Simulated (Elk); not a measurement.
**Density-of-states calculation, with input and output: TiSe2**

TiSe2 (3 atoms in the cell), computed with DFT, PBE, all-electron APW+lo, Dirac cores, scalar-relativistic bands, no spin polarisation (Elk 11.2.3 (patched build)).

The structure derives from an entry of the Crystallography Open Database.

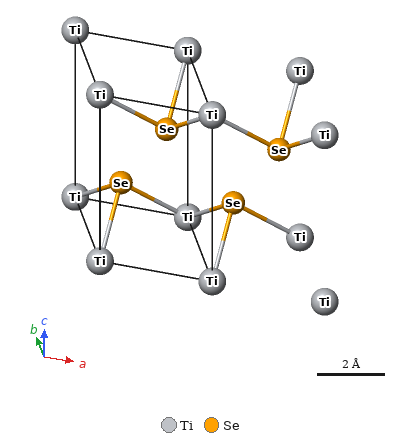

Figure 1. The input geometry (ball-and-stick view of the cell of the calculation, repeated 2 × 1 × 1, seen at an oblique angle).

## The input (elk.in)
```
tasks
  0
  10

xctype
  20

rgkmax
  7.0

gmaxvr
  12.0

lmaxapw
  8

lmaxo
  6

lmaxi
  3

nrmtscf
  1.5

nempty
  10

epspot
  1e-06

epsengy
  1e-05

maxscl
  120

lradstp
  4

swidth
  0.003

sppath
  './'

avec
  6.68207157668 0.00000000000 0.00000000000
  -3.34103578834 5.78684373534 0.00000000000
  0.00000000000 0.00000000000 11.34591565225

atoms
  2
  'Ti.in'
  1
  0.000000000000 0.000000000000 0.000000000000   0.000 0.000 0.000
  'Se.in'
  2
  0.333333333000 0.666666667000 0.255200000000   0.000 0.000 0.000
  0.666666667000 0.333333333000 0.744800000000   0.000 0.000 0.000

ngridk
  8 8 5

wplot
  150 100 1
  -0.45 0.75
```

Command:
```bash
OMP_NUM_THREADS=1 elk
```

## Standard output
```
┌─────────────────────────────────┐
│ Elk code version 11.2.3 started │
└─────────────────────────────────┘

Info(readinput): the functional depends on the density's gradient
 twice the muffin-tin radial points are taken where nrmtscf is not given

┌──────────────────┐
│ Current task : 0 │
└──────────────────┘

Warning(gndstate): the lowest level lies among the core levels :   -1.907758481      -1.515416813
 is it the species file's wish, or a core state in the basis a second time?

Warning(gndstate): core states of species 2 leak from the muffin-tin :   0.8810752449E-02

┌───────────────────┐
│ Current task : 10 │
└───────────────────┘

Info(writedos):
 Total density of states written to TDOS.OUT

 Partial density of states written to PDOS_Sss_Aaaaa.OUT
 for all species and atoms

 Spin-quantisation axis :    0.000000000       0.000000000       1.000000000

 Eigenvalues of a random matrix symmetrised with the site
 symmetries in the Yₗₘ basis written to ELMIREP.OUT for all
 species and atoms. Degenerate eigenvalues correspond to
 irreducible representations of each site symmetry group

 Interstitial density of states written to IDOS.OUT

 Fermi energy is at zero in plots

 DOS units are states/Hartree/unit cell

┌──────────────────┐
│ Elk code stopped │
└──────────────────┘
```

## INFO.OUT (set-up, first and last loops)
```
┌─────────────────────────┐
│ Elk code version 11.2.3 │
└─────────────────────────┘

All units are atomic (Hartree, Bohr, etc.)

┌─────────────────────────────────────────────────┐
│ Ground-state run starting from atomic densities │
└─────────────────────────────────────────────────┘

Lattice vectors :
   6.682071577       0.000000000       0.000000000
  -3.341035788       5.786843735       0.000000000
   0.000000000       0.000000000       11.34591565

Reciprocal lattice vectors :
  0.9403049990      0.5428853443      -0.000000000
   0.000000000       1.085770689       0.000000000
   0.000000000      -0.000000000      0.5537838901

Unit cell volume      :    438.7250469
Brillouin zone volume :   0.5653887673

Muffin-tin inner radius fraction :   0.1000000000E-01

Nuclei treated as point charges

Species : 1 (Ti)
 parameters loaded from : Ti.in
 name : titanium
 nuclear charge    :   -22.00000000
 electronic charge :    22.00000000
 atomic mass :    87256.20317
 muffin-tin radius :    2.290000000
 number of radial points in muffin-tin :    749
 inner part over the whole radius :   0.9306612033E-02
 number on inner part of muffin-tin    :    529
 approximate nuclear radius :   0.6805665174E-04
 number of mesh points to nuclear radius :    259
 atomic positions (lattice), magnetic fields (Cartesian) :
  1 :   0.00000000  0.00000000  0.00000000    0.00000000  0.00000000  0.00000000

Species : 2 (Se)
 parameters loaded from : Se.in
 name : selenium
 nuclear charge    :   -34.00000000
 electronic charge :    34.00000000
 atomic mass :    143935.2749
 muffin-tin radius :    2.290000000
 number of radial points in muffin-tin :    749
 inner part over the whole radius :   0.9515373646E-02
 number on inner part of muffin-tin    :    533
 approximate nuclear radius :   0.7785908700E-04
 number of mesh points to nuclear radius :    272
 atomic positions (lattice), magnetic fields (Cartesian) :
  1 :   0.33333333 -0.33333333  0.25520000    0.00000000  0.00000000  0.00000000
  2 :  -0.33333333  0.33333333 -0.25520000    0.00000000  0.00000000  0.00000000

Total number of atoms per unit cell :    3
Total muffin-tin volume :    150.9094065
 ratio of muffin-tin to unit cell volume :   0.3439726260

Spin treatment :
 spin-unpolarised

Number of Bravais lattice symmetries :   24
Number of crystal symmetries         :   12
Crystal has inversion symmetry
Real symmetric eigensolver will be used

k-point grid :      8     8     5
k-point offset :    0.000000000       0.000000000       0.000000000
k-point set is reduced with full crystal symmetry group
Total number of k-points :       40

Muffin-tin radius times maximum |G+k| :    7.000000000
 using average radius
Maximum |G+k| for APW functions       :    3.056768559
Maximum (1/2)|G+k|²                   :    4.671917011
Maximum |G| for potential and density :    12.00000000
Constant for pseudocharge density :    7
 order of it for each species :   14  14
 order of it for pair densities of each species (exact exchange by exxq0 0: 14) :   10  10
Radial integration step length :    4

G-vector grid sizes :     27    27    45
Number of G-vectors :    12793

Maximum angular momentum used for
 APW functions            :    8
 outer part of muffin-tin :    6
 inner part of muffin-tin :    3

Total nuclear charge    :   -90.00000000
Total core charge       :    66.00000000
Total valence charge    :    24.00000000
Total excess charge     :    0.000000000
Total electronic charge :    90.00000000

Effective Wigner radius, rₛ :    1.051849900

Number of empty states         :     30
Total number of valence states :     43
Total number of core states    :     66

Third-order local-orbitals added for an l without core states : T
Total number of local-orbitals :     38

Exchange-correlation functional :     20     0     0
 Perdew-Burke-Ernzerhof, Phys. Rev. Lett. 77, 3865 (1996)
 gradient requirement :    1
 generalised gradient approximation (GGA)

Smearing type :    3
 Fermi-Dirac
Smearing width :   0.3000000000E-02
Effective electronic temperature (K) :    947.3250744

Mixing type :    3
 Broyden mixing, J. Phys. A: Math. Gen. 17, L317 (1984)

Kohn-Sham potential initialised from atomic data

┌──────────────────────────────┐
│ Self-consistent loop started │
└──────────────────────────────┘

┌─────────────────┐
│ Loop number : 1 │
└─────────────────┘

Energies :
 Fermi                       :     0.10605996626917
 sum of occupied eigenvalues :     -3321.8020226246
 electron kinetic            :      5837.3001829383
 core electron kinetic       :      5737.5400571796
 Coulomb                     :     -11334.309858144
 Coulomb potential           :     -8868.1391222055
 nuclear-nuclear             :     -722.44992083629
 electron-nuclear            :     -12370.458866463
 Hartree                     :      1758.5989291556
 Madelung                    :     -6900.2402970411
 xc potential                :     -290.96308335731
 exchange                    :     -213.85582575135
 correlation                 :     -4.3081018556245
 electron entropic           :    -0.52198941001440E-03
 total energy                :     -5715.1741248020

Charges :
 core                        :    66.00000000
 valence                     :    24.00000000
 interstitial                :    5.654055175
 muffin-tins (core leakage)
  species : 1 (Ti)
   atom 1                    :    19.80569987     ( -0.7469582695E-06)
  species : 2 (Se)
   atom 1                    :    32.27012248     (  0.8996751901E-02)
   atom 2                    :    32.27012248     (  0.8996751901E-02)
 total in muffin-tins        :    84.34594482
 total calculated charge     :    89.98160136
 total charge                :    90.00000000
 error                       :   0.1839863715E-01

┌─────────────────┐
│ Loop number : 2 │
└─────────────────┘

Energies :
 Fermi                       :     0.10673812716788
 sum of occupied eigenvalues :     -3321.7310024439
 electron kinetic            :      5837.2891015277
 core electron kinetic       :      5737.5111143555
 Coulomb                     :     -11334.333866322
 Coulomb potential           :     -8868.1255375451
 nuclear-nuclear             :     -722.44992083629
 electron-nuclear            :     -12370.522272258
 Hartree                     :      1758.6383267726
 Madelung                    :     -6900.2710975491
 xc potential                :     -290.89456642644
 exchange                    :     -213.85955591546
 correlation                 :     -4.3081622362983
 electron entropic           :    -0.53244626566527E-03
 total energy                :     -5715.2130153920

Charges :
 core                        :    66.00000000
 valence                     :    24.00000000
 interstitial                :    5.651582924
 muffin-tins (core leakage)
  species : 1 (Ti)
   atom 1                    :    19.81740723     ( -0.7469608132E-06)
  species : 2 (Se)
   atom 1                    :    32.26550492     (  0.8996682212E-02)
   atom 2                    :    32.26550492     (  0.8996682212E-02)
 total in muffin-tins        :    84.34841708
 total calculated charge     :    89.98160079
 total charge                :    90.00000000
 error                       :   0.1839921266E-01

RMS change in Kohn-Sham potential (target) :   0.2089399972     (  0.1000000000E-05)
Absolute change in total energy (target)   :   0.3889058996E-01 (  0.1000000000E-04)

[... loops left out ...]

┌──────────────────┐
│ Loop number : 17 │
└──────────────────┘

Energies :
 Fermi                       :     0.20901784007586
 sum of occupied eigenvalues :     -3312.2053541690
 electron kinetic            :      5838.8644248324
 core electron kinetic       :      5736.8488882026
 Coulomb                     :     -11334.973959707
 Coulomb potential           :     -8867.2024850656
 nuclear-nuclear             :     -722.44992083629
 electron-nuclear            :     -12372.717910680
 Hartree                     :      1760.1938718092
 Madelung                    :     -6901.3727171740
 xc potential                :     -283.86729393585
 exchange                    :     -213.99464118373
 correlation                 :     -4.3074008075307
 electron entropic           :    -0.65942295360509E-03
 total energy                :     -5714.4122362886

Charges :
 core                        :    66.00000000
 valence                     :    24.00000000
 interstitial                :    5.515619794
 muffin-tins (core leakage)
  species : 1 (Ti)
   atom 1                    :    20.06761409     ( -0.7470144592E-06)
  species : 2 (Se)
   atom 1                    :    32.20838306     (  0.8810752487E-02)
   atom 2                    :    32.20838306     (  0.8810752487E-02)
 total in muffin-tins        :    84.48438021
 total calculated charge     :    89.98189535
 total charge                :    90.00000000
 error                       :   0.1810464555E-01

RMS change in Kohn-Sham potential (target) :   0.1458377114E-07 (  0.1000000000E-05)
Absolute change in total energy (target)   :   0.6555822438E-05 (  0.1000000000E-04)

Convergence targets achieved

┌──────────────────┐
│ Loop number : 18 │
└──────────────────┘

Energies :
 Fermi                       :     0.20901783799449
 sum of occupied eigenvalues :     -3312.2053542037
 electron kinetic            :      5838.8644246000
 core electron kinetic       :      5736.8488877980
 Coulomb                     :     -11334.973959522
 Coulomb potential           :     -8867.2024846700
 nuclear-nuclear             :     -722.44992083629
 electron-nuclear            :     -12372.717910685
 Hartree                     :      1760.1938719991
 Madelung                    :     -6901.3727171868
 xc potential                :     -283.86729413381
 exchange                    :     -213.99464119052
 correlation                 :     -4.3074008081800
 electron entropic           :    -0.65942296707027E-03
 total energy                :     -5714.4122363435

Charges :
 core                        :    66.00000000
 valence                     :    24.00000000
 interstitial                :    5.515619765
 muffin-tins (core leakage)
  species : 1 (Ti)
   atom 1                    :    20.06761413     ( -0.7470138108E-06)
  species : 2 (Se)
   atom 1                    :    32.20838305     (  0.8810752449E-02)
   atom 2                    :    32.20838305     (  0.8810752449E-02)
 total in muffin-tins        :    84.48438023
 total calculated charge     :    89.98189535
 total charge                :    90.00000000
 error                       :   0.1810464556E-01

┌──────────────────────────────┐
│ Self-consistent loop stopped │
└──────────────────────────────┘

Warning : the lowest level lies among the core levels :   -1.907758481      -1.515416813

Warning : core states of species 2 leak from the muffin-tin :   0.8810752449E-02

Wrote STATE.OUT
```

## File EVALCORE.OUT
```
Species :    1 (Ti), atom :    1
 n =  1, l =  0, k =  1 :   -178.5081332
 n =  2, l =  0, k =  1 :   -19.34548869
 n =  2, l =  1, k =  1 :   -16.08044532
 n =  2, l =  1, k =  2 :   -15.86835296

Species :    2 (Se), atom :    1
 n =  1, l =  0, k =  1 :   -458.9770946
 n =  2, l =  0, k =  1 :   -58.61137548
 n =  2, l =  1, k =  1 :   -52.53479672
 n =  2, l =  1, k =  2 :   -51.00015127
 n =  3, l =  0, k =  1 :   -7.419897412
 n =  3, l =  1, k =  1 :   -5.342234265
 n =  3, l =  1, k =  2 :   -5.126471376
 n =  3, l =  2, k =  2 :   -1.548253702
 n =  3, l =  2, k =  3 :   -1.515416813

Species :    2 (Se), atom :    2
 n =  1, l =  0, k =  1 :   -458.9770946
 n =  2, l =  0, k =  1 :   -58.61137548
 n =  2, l =  1, k =  1 :   -52.53479672
 n =  2, l =  1, k =  2 :   -51.00015127
 n =  3, l =  0, k =  1 :   -7.419897412
 n =  3, l =  1, k =  1 :   -5.342234265
 n =  3, l =  1, k =  2 :   -5.126471376
 n =  3, l =  2, k =  2 :   -1.548253702
 n =  3, l =  2, k =  3 :   -1.515416813
```

## File LINENGY.OUT
```
Species : 1 (Ti), atom : 1
 APW functions :
  l = 0, energy derivative = 0 :   0.1500000000
  l = 1, energy derivative = 0 :   0.1500000000
  l = 2, energy derivative = 0 :   0.1500000000
  l = 3, energy derivative = 0 :   0.1500000000
  l = 4, energy derivative = 0 :   0.1500000000
  l = 5, energy derivative = 0 :   0.1500000000
  l = 6, energy derivative = 0 :   0.1500000000
  l = 7, energy derivative = 0 :   0.1500000000
  l = 8, energy derivative = 0 :   0.1500000000
 local-orbital functions :
  l.o. = 1, l = 0, energy derivative = 0 :   0.1500000000
  l.o. = 1, l = 0, energy derivative = 1 :   0.1500000000
  l.o. = 2, l = 1, energy derivative = 0 :   0.1500000000
  l.o. = 2, l = 1, energy derivative = 1 :   0.1500000000
  l.o. = 3, l = 2, energy derivative = 0 :   0.1500000000
  l.o. = 3, l = 2, energy derivative = 1 :   0.1500000000
  l.o. = 4, l = 0, energy derivative = 0 :   0.1500000000
  l.o. = 4, l = 0, energy derivative = 0 :   -1.906803175
  l.o. = 5, l = 1, energy derivative = 0 :   0.1500000000
  l.o. = 5, l = 1, energy derivative = 0 :   -1.028309843
  l.o. = 6, l = 2, energy derivative = 0 :   0.1500000000
  l.o. = 6, l = 2, energy derivative = 1 :   0.1500000000
  l.o. = 6, l = 2, energy derivative = 2 :   0.1500000000

Species : 2 (Se), atom : 1
 APW functions :
  l = 0, energy derivative = 0 :   0.1500000000
  l = 1, energy derivative = 0 :   0.1500000000
  l = 2, energy derivative = 0 :   0.1500000000
  l = 3, energy derivative = 0 :   0.1500000000
  l = 4, energy derivative = 0 :   0.1500000000
  l = 5, energy derivative = 0 :   0.1500000000
  l = 6, energy derivative = 0 :   0.1500000000
  l = 7, energy derivative = 0 :   0.1500000000
  l = 8, energy derivative = 0 :   0.1500000000
 local-orbital functions :
  l.o. = 1, l = 0, energy derivative = 0 :   0.1500000000
  l.o. = 1, l = 0, energy derivative = 1 :   0.1500000000
  l.o. = 2, l = 1, energy derivative = 0 :   0.1500000000
  l.o. = 2, l = 1, energy derivative = 1 :   0.1500000000
  l.o. = 3, l = 2, energy derivative = 0 :   0.1500000000
  l.o. = 3, l = 2, energy derivative = 1 :   0.1500000000
  l.o. = 4, l = 0, energy derivative = 0 :   0.1500000000
  l.o. = 4, l = 0, energy derivative = 0 :  -0.5857405110E-01

Species : 2 (Se), atom : 2
 APW functions :
  l = 0, energy derivative = 0 :   0.1500000000
  l = 1, energy derivative = 0 :   0.1500000000
  l = 2, energy derivative = 0 :   0.1500000000
  l = 3, energy derivative = 0 :   0.1500000000
  l = 4, energy derivative = 0 :   0.1500000000
  l = 5, energy derivative = 0 :   0.1500000000
  l = 6, energy derivative = 0 :   0.1500000000
  l = 7, energy derivative = 0 :   0.1500000000
  l = 8, energy derivative = 0 :   0.1500000000
 local-orbital functions :
  l.o. = 1, l = 0, energy derivative = 0 :   0.1500000000
  l.o. = 1, l = 0, energy derivative = 1 :   0.1500000000
  l.o. = 2, l = 1, energy derivative = 0 :   0.1500000000
  l.o. = 2, l = 1, energy derivative = 1 :   0.1500000000
  l.o. = 3, l = 2, energy derivative = 0 :   0.1500000000
  l.o. = 3, l = 2, energy derivative = 1 :   0.1500000000
  l.o. = 4, l = 0, energy derivative = 0 :   0.1500000000
  l.o. = 4, l = 0, energy derivative = 0 :  -0.5857405110E-01
```

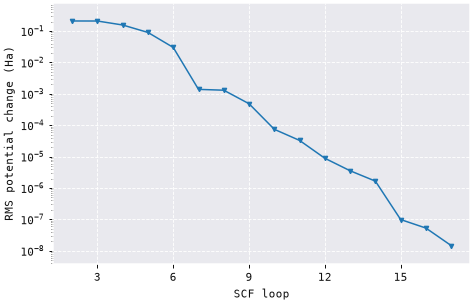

Figure 2. Convergence of the self-consistent field: RMS potential change against the SCF loop. The residual falls at every step.

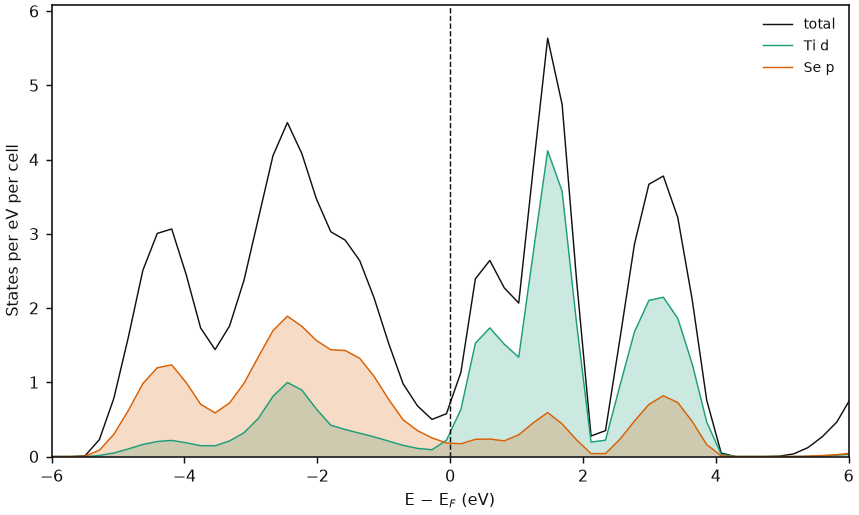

Figure 3. Density of states (resolved by atom and angular momentum inside the muffin-tin spheres), with energies from the Fermi level.

## Summary

```tsv
quantity	value
outcome	converged
space group (tolerance 0.01 Å)	P-3m1 (164)
total energy	−5714.412236 hartree
Fermi energy	0.209018 hartree
hardware	1 thread of Intel Xeon @ 2.50GHz (Skylake/Cascade Lake), 32 GiB of memory available, shared host
wall time	42 s
peak memory	0.07 GiB
```

## Notes

Warnings of the run: the lowest level lies among the core levels :   -1.907758481      -1.515416813 is it the species file's wish, or a core state in the basis a second time?; core states of species 2 leak from the muffin-tin.
